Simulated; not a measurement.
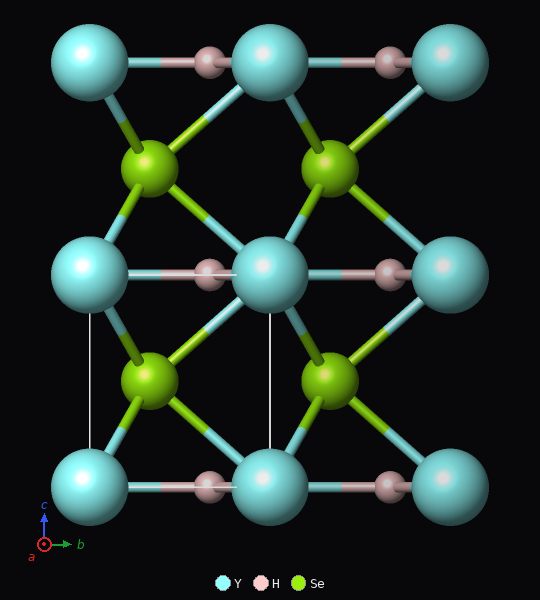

Projection along an edge of the hexagonal mesh, stacking direction c upwards. Every atom sits on one of the three columns of the mesh; call them A, B, C in the order in which they first turn up. The sequence starts with the first layer at or above the cell's origin.

System YHSe (space group P-6m2, No. 187); source of the atomic positions: the input geometry of an electronic-structure calculation (not necessarily at equilibrium).

> Read off the stacking sequence over one period.

Y(A)+H(B) – Se(C) (two layers in 3.92 Å).

Heights of the layers:

```
layer  atoms (column)  height (Å)  to next (Å)
    1       Y(A)+H(B)        0.00         1.96
    2           Se(C)        1.96         1.96
```

The PBEsol single point behind this (3 atoms in its input) needed 5 s of wall time on one thread (processor not recorded). The program was a development build.
